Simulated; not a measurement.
# Ba2N: LAPW beside PAW

The same cell of Ba2N is computed with LAPW, all electrons, frozen-core PAW and all-electron PAW on datasets made for the crystal, to set the results side by side.

Program: an electronic-structure code. Level of theory: DFT PBE, scalar-relativistic. These are calculated values, not measurements.

### Step 1. The system as given

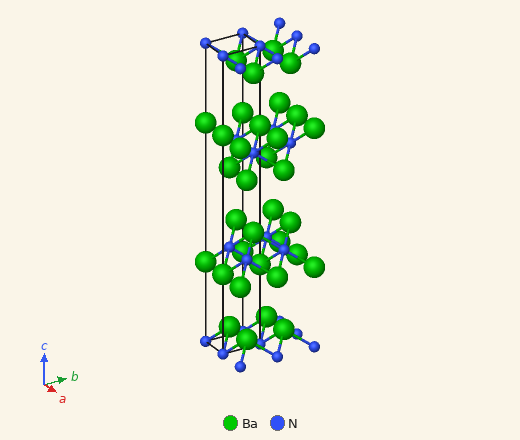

The starting structure, seen slightly off an axis (barium green, nitrogen blue). 2×2×1 cells are drawn. Atoms on the faces are drawn again on the opposite ones. The cell drawn here is the conventional one.

Structure file:

```xyz
3
Lattice="1.9954 1.1520 7.3597 -1.9954 1.1520 7.3597 0.0000 -2.3041 7.3597" Properties=species:S:1:pos:R:3 pbc="T T T"
Ba    0.0000    0.0000    5.8929
Ba    0.0000    0.0000   16.1861
N     0.0000    0.0000    0.0000
```

Structure: COD 1535917, as refined from experiment and not relaxed.

Atoms are numbered in the order of the input: Ba1, Ba2, N3.

### Step 2. LAPW, all electrons

input.yaml

```yaml
crystal:
  lattice:
    - [1.9953990947, 1.1520442045, 7.35967]
    - [-1.9953990947, 1.1520442045, 7.35967]
    - [0.0, -2.3040884089, 7.35967]
  atoms:
    - { symbol: Ba, position: [0.2669, 0.2669, 0.2669] }
    - { symbol: Ba, position: [0.7331, 0.7331, 0.7331] }
    - { symbol: "N", position: [0.0, 0.0, 0.0] }
kpoints:
  mp_grid: { grid: [7, 7, 7] }
  band_path:
    path:
      - [0.0, 0.0, 0.0]
      - [0.5, 0.5, 0.5]
      - [0.8169979118, 0.1830020882, 0.5]
      - [0.5, -0.1830020882, 0.1830020882]
      - [0.5, 0.0, 0.0]
      - [0.0, 0.0, 0.0]
      - [0.3415010441, -0.3415010441, 0.0]
      - [0.6584989559, 0.0, 0.3415010441]
      - [0.5, 0.0, 0.5]
    npoints: 8
scf:
  occupations: { method: fermi_dirac, width: 0.01 }
hamiltonian:
  xc: pbe
  pseudopotentials: { kind: all_electron, lapw: { basis_error: 0.001 } }
output:
  forces: true
  stress: true
  eigenvalues: true
  fatbands: true
  populations: true
  dos: { projected: true, de: 0.2, e_range: [-14, 8] }
```

Log:

```text
Ba: projections on atomic orbitals take those of the free atom 1s2 2s2 2p6 3s2 3p6 3d10 4s2 4p6 4d10 5s2 5p6 6s2, of charge +0.00 (hamiltonian.pseudopotentials.projection_atoms)
N: projections on atomic orbitals take those of the free atom 1s2 2s2 2p3, of charge +0.00 (hamiltonian.pseudopotentials.projection_atoms)
LAPW: plane waves up to 7.123 Å⁻¹, error target 1.0e-3 eV per atom; small_component_spin mean_spin; N in spheres of 1.269 Å, 5 of its electrons in bands, Dirac shells []; Ba in spheres of 1.462 Å, 28 of its electrons in bands, Dirac shells []
Engine: dft
Pseudopotentials: kind: all_electron
Pseudopotential: Ba, LAPW, valence charge 28, Koelling and Harmon's equation, gaussian nucleus
Pseudopotential: N, LAPW, valence charge 5, Koelling and Harmon's equation, gaussian nucleus
Functional definition: PBE
  parameter kappa = 0.804
  parameter beta = 0.06672455060314922
  exchange = pbe_x(kappa = kappa, mu = beta*pi^2/3)
  correlation = pbe_c(beta = beta)
Crystal: 3 atoms, lattice volume = 101.510 Å³
Basis set: ecut = 193.31558380503284 eV, 611 PW (Γ), FFT grids on a1−a3, a2−a3, a3, exchange–correlation at level 2
Bands: 37, of which v1, the nominal top of the filled ones, is band 31 counted from 1 (30 counted from 0)
Symmetry: 12 space group operations
Space group: R-3m (ITA 166), of the structure as read, at distance tolerance 4.7e-5 Å
k-points: 44 of 343
Non-local potential: Ba, projectors of the file, none
Non-local potential: N, projectors of the file, none
Initial density: superposition of atomic densities (chi_scale 0.1, normalization cell, long waves kept (reshape's long-wave potential 0.29 eV rms))
Initial wavefunctions: plane waves of lowest kinetic energy (no species holds an atomic orbital)
Functional: x = pbe(κ = 0.804, μ = 0.2195149727645171), c = pbe(β = 0.06672455060314922)
iter 1 solved again at ethr=3.05e-2 eV; its pass at ethr=1.00e-1 eV (dr2=1.86e1 eV) is discarded
SCF iter   1: F=—  HF=-444242.155621 eV  |F-HF|=—  |Δ(HF+E_count)|=         —  Δρ=6.45e-2  dr2=1.86e1  ethr=3.05e-2  ⟨swp⟩=2.0  Hψ=10567  notcnv=0
preconditioner: auto → LDOS  [metal: Δε(μ)=0.005 eV  Ē_g=12.479 eV  σ=0.010 eV  W_gap=0.13  n_scr=28 (ndim 8)  ℏωp=16.1 eV  f_vac=0.021  D(μ)=5.56/eV (n_scr^D=42)  β→1.0]
SCF iter   2: F=—  HF=-444262.311035 eV  |F-HF|=—  |Δ(HF+E_count)|=    2.02e1  Δρ=1.54e-1  dr2=7.55e1  ethr=3.05e-2  ⟨swp⟩=3.9  Hψ=5454  notcnv=0  recentre
SCF iter   3: F=—  HF=-444236.652447 eV  |F-HF|=—  |Δ(HF+E_count)|=    2.57e1  Δρ=2.65e-2  dr2=3.67e0  ethr=3.05e-2  ⟨swp⟩=3.2  Hψ=5281  notcnv=0
SCF iter   4: F=—  HF=-444235.966378 eV  |F-HF|=—  |Δ(HF+E_count)|=   6.86e-1  Δρ=1.23e-2  dr2=6.10e-1  ethr=6.01e-3  ⟨swp⟩=3.0  Hψ=5699  notcnv=0
SCF iter   5: F=—  HF=-444236.217546 eV  |F-HF|=—  |Δ(HF+E_count)|=         —  Δρ=1.92e-2  dr2=1.30e0  ethr=1.00e-3  ⟨swp⟩=3.8  Hψ=6087  notcnv=0
the basis was enlarged: its passes take 3.6 MiB over the memory plan, 1 of 1 planned eigensolver slots
SCF iter   6: F=—  HF=-444236.022587 eV  |F-HF|=—  |Δ(HF+E_count)|=   1.95e-1  Δρ=4.16e-3  dr2=6.90e-2  ethr=1.00e-3  ⟨swp⟩=3.0  Hψ=5634  notcnv=0
SCF iter   7: F=—  HF=-444236.008737 eV  |F-HF|=—  |Δ(HF+E_count)|=   1.39e-2  Δρ=1.81e-3  dr2=1.87e-2  ethr=1.13e-4  ⟨swp⟩=2.2  Hψ=5552  notcnv=0  defer=2
iter 8 solved again at ethr=4.22e-7 eV; its pass at ethr=3.06e-5 eV (dr2=2.57e-4 eV) is discarded
SCF iter   8: F=—  HF=-444236.005184 eV  |F-HF|=—  |Δ(HF+E_count)|=   3.55e-3  Δρ=3.60e-4  dr2=2.58e-4  ethr=4.22e-7  ⟨swp⟩=2.1  Hψ=9229  notcnv=0
SCF iter   9: F=—  HF=-444236.005289 eV  |F-HF|=—  |Δ(HF+E_count)|=   1.05e-4  Δρ=1.06e-4  dr2=1.90e-5  ethr=4.22e-7  ⟨swp⟩=3.0  Hψ=5509  notcnv=0
SCF iter  10: F=—  HF=-444236.005306 eV  |F-HF|=—  |Δ(HF+E_count)|=   1.61e-5  Δρ=3.31e-5  dr2=5.31e-6  ethr=3.12e-8  ⟨swp⟩=3.0  Hψ=5516  notcnv=0
SCF iter  11: F=—  HF=-444236.005306 eV  |F-HF|=—  |Δ(HF+E_count)|=   1.48e-7  Δρ=1.85e-5  dr2=1.11e-6  ethr=8.70e-9  ⟨swp⟩=2.9  Hψ=5330  notcnv=0
SCF iter  12: F=-444236.005306 eV  HF=-444236.005306 eV  |F-HF|=1.02e-7  |Δ(HF+E_count)|=   6.49e-8  Δρ=5.83e-6  dr2=8.44e-8  ethr=1.81e-9  ⟨swp⟩=2.9  Hψ=5358  notcnv=0
SCF 1 converged in 12 iterations: F = -444236.005306 eV  dr2 = 8.44e-8
NSCF: frozen V_eff on 65 k-points
SCF converged after 12 iterations
Free energy (F): -444236.005306 eV
Harris-Foulkes:  -444236.005306 eV  (|F-HF|=1.02e-7)
Internal energy: -444236.004103 eV  (E = F + TS)
E sigma→0 (E₀):  -444236.004704 eV
Entropy (-TS):   -0.001202 eV (-0.401 meV/atom)
Fermi energy:    10.568710 eV
--- Per-component energies (eV) ---
  E_band       = -4392.206110
  E_kinetic    = 473242.395273
  E_xc         = -10976.042885
  E_electrostatic = -906502.356491  (all electrons and nuclei)
  E_smearing   = -0.001202  (= −TS)
  E_closure    = 0.000000  (closes the sum)
  E_atoms      = -444222.542656  (free atoms, spherical and without spin; not in F)
  Σ components = -444236.005306   (vs F -444236.005306, Δ=0.00e0)
  Basis errors (estimates in eV, not in F): energy 5.0e-4 per atom: plane waves 4.5e-4 (2.5e-4 summed), levels above the bands 3.1e-171, relativity 1.1e-8, radial functions 4.4e-5, core shells 5.7e-7; eigenvalues (radial functions only) 5.9e-6; not estimated: angular momenta, meshes, grids; target (lapw.basis_error) 1.0e-3; muffin-tin radii N 1.269 Å, Ba 1.462 Å
--- Forces (eV/Å), atoms counted from 1 ---
  atom   1  Ba     0.00000000    -0.00000000    -0.16533531
  atom   2  Ba     0.00000000     0.00000000     0.16533531
  atom   3  N      0.00000000     0.00000000    -0.00000000
  max |Σ_I F_I| component: 7.89e-31 eV/Å
--- Stress (GPa, compression-positive) ---
        0.700584       0.000000       0.000000
        0.000000       0.700584       0.000000
        0.000000       0.000000       1.792937
  P = ⅓ Tr σ = 1.0647 GPa (10.647 kbar)
--- Band table (eV; the first three rows and the last of 44) ---
  k-point 0: bands = ["-227.3187", "-227.3187", "-164.4430", "-164.4430", "-164.4430", "-164.4430", "-164.4323", "-164.4323", "-73.2290", "-73.2290", "-73.2290", "-73.2290", "-73.2186", "-73.2186", "-73.2137", "-73.2137", "-73.2137", "-73.2137", "-17.6421", "-17.4500", "-4.1889", "-2.4206", "-2.4206", "-2.3332", "-2.2920", "-2.2920", "-0.6509", "7.6504", "8.4124", "8.4124", "8.9693", "12.2763", "12.4864", "12.9347", "12.9347", "14.6333", "14.6333"]
  k-point 1: bands = ["-227.3187", "-227.3187", "-164.4430", "-164.4430", "-164.4430", "-164.4430", "-164.4323", "-164.4323", "-73.2290", "-73.2290", "-73.2290", "-73.2290", "-73.2186", "-73.2186", "-73.2137", "-73.2137", "-73.2137", "-73.2137", "-17.6109", "-17.4359", "-4.1588", "-2.7168", "-2.5233", "-2.5017", "-2.3088", "-2.3078", "-0.5372", "7.9419", "8.1822", "8.5111", "9.6073", "11.8174", "12.5025", "12.7516", "13.2079", "13.6390", "14.4899"]
  k-point 2: bands = ["-227.3187", "-227.3187", "-164.4430", "-164.4430", "-164.4430", "-164.4430", "-164.4323", "-164.4323", "-73.2290", "-73.2290", "-73.2290", "-73.2290", "-73.2186", "-73.2186", "-73.2137", "-73.2137", "-73.2137", "-73.2137", "-17.5357", "-17.4078", "-4.1938", "-3.1797", "-2.7993", "-2.6533", "-2.3677", "-2.3567", "-0.5089", "8.0740", "8.6846", "8.7262", "10.1354", "11.1923", "12.2748", "12.9764", "13.3875", "13.8566", "14.4791"]
  k-point 43: bands = ["-227.3187", "-227.3187", "-164.4430", "-164.4430", "-164.4430", "-164.4430", "-164.4323", "-164.4323", "-73.2290", "-73.2290", "-73.2290", "-73.2290", "-73.2186", "-73.2186", "-73.2137", "-73.2137", "-73.2137", "-73.2137", "-17.6064", "-17.4407", "-4.1191", "-2.7367", "-2.5087", "-2.5016", "-2.3809", "-2.3079", "-0.5068", "7.8771", "8.3937", "8.5121", "9.7408", "11.4946", "11.8447", "13.0708", "13.3484", "13.8584", "14.2480"]
--- Löwdin populations: 3 sites ---
  site symbol       q [e]
     0     Ba     54.5962
     1     Ba     54.5962
     2      N      8.7134
  spilling = 0.009195 (of n_electrons = 119.000000)
```

Run time: 17 s. Hardware: 1 thread, shared host.

Result: pressure 1.06 GPa; no gap; largest force 0.165 eV/Å.

Levels at the path's labelled points, in eV from the Fermi level:

```csv
point,band 27,band 28,band 29,band 30,band 31,band 32,band 33
Γ,-11.22,-2.92,-2.16,-2.16,-1.60,1.71,1.92
T,-11.15,-3.02,-2.15,-2.15,-0.81,0.43,2.10
H2,-11.03,-1.96,-1.82,-1.59,0.79,0.91,1.22
H0,-11.03,-1.96,-1.82,-1.59,0.79,0.91,1.22
L,-11.20,-2.38,-1.78,-1.60,0.08,0.65,1.28
Γ,-11.22,-2.92,-2.16,-2.16,-1.60,1.71,1.92
S0,-11.03,-1.93,-1.84,-1.58,0.75,0.97,1.23
S2,-11.03,-1.93,-1.84,-1.58,0.75,0.97,1.23
F,-11.23,-2.50,-1.81,-1.63,-0.21,0.46,1.29
```

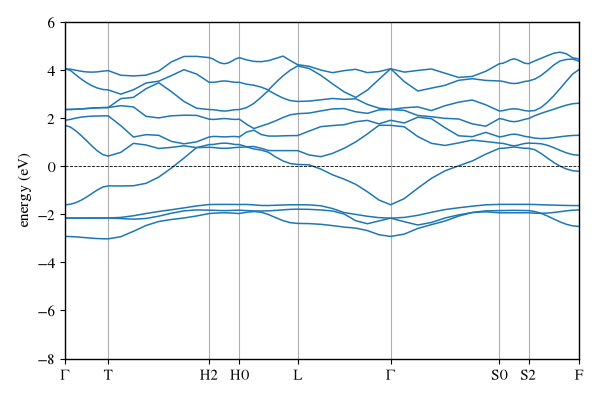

Bands along the path, counted from its Fermi level.

States per cell, counted by energy window (eV from the Fermi level, on a grid of 0.20 eV):

```csv
from,to,total,N 2p,Ba 6s
-10,-9,0.00,0.00,0.00
-9,-8,0.00,0.00,0.00
-8,-7,0.00,0.00,0.00
-7,-6,0.00,0.00,0.00
-6,-5,0.00,0.00,0.00
-5,-4,0.00,0.00,0.00
-4,-3,0.00,0.00,0.00
-3,-2,2.21,1.46,0.46
-2,-1,3.82,3.04,0.17
-1,0,0.89,0.14,0.43
0,1,2.75,0.13,0.61
1,2,2.51,0.13,0.31
2,3,2.67,0.17,0.35
3,4,3.14,0.13,0.21
```

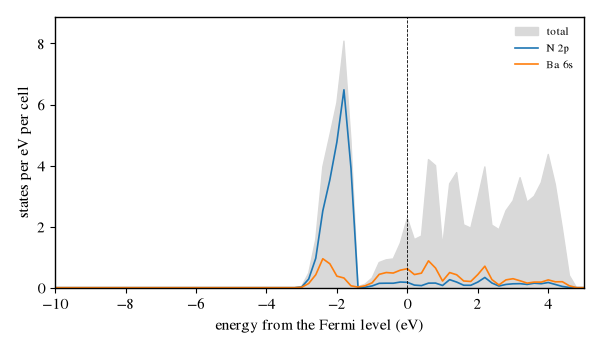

Density of states, total and projected.

(Part 1 of 2 ends here.)
